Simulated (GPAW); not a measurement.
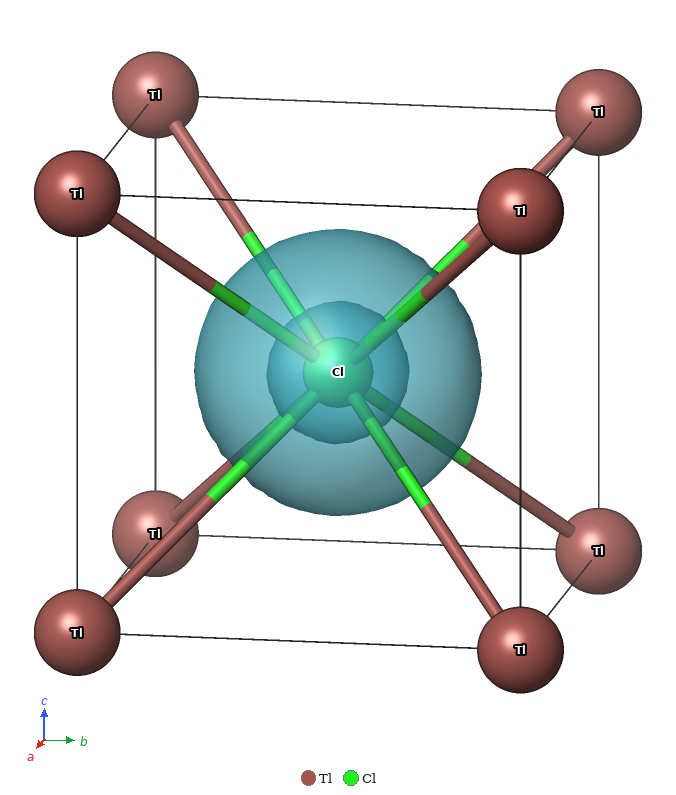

TlCl. Isosurface of the ELF at 0.7 (cyan), seen slightly off an axis. Only the valence region is drawn (cores and ρ < 0.01 e/Å³ removed). Sticks mark near contacts.

Space group Pm-3m.

Method: GPAW 26.7.0, GPAW Kohn-Sham DFT of a periodic cell, PBE, GPAW PAW data sets (gpaw-data 1.2.1).

Core electrons are frozen (PAW), and the valence fields are smoothed inside the atomic spheres.

> Where are the electrons localised?

The surface consists of one region wrapped around Cl (its valence shell), counted in one cell of 2 atoms. Any copies at cell faces, edges or corners count once. Along the contacts the grid gives the following. Tl–Cl (3.32 Å): the ELF is about 0.10 at the midpoint: no localised pair shows between them.

> Metal or insulator at this level of theory?

It is gapped, with a Kohn–Sham gap of 2.5 eV on the k-point mesh, an upper bound to the gap of this method.

Cost: the PBE single point behind this (2 atoms in its input) took 13 s on one thread of Intel Xeon at 2.7 GHz. The host was shared with other jobs.
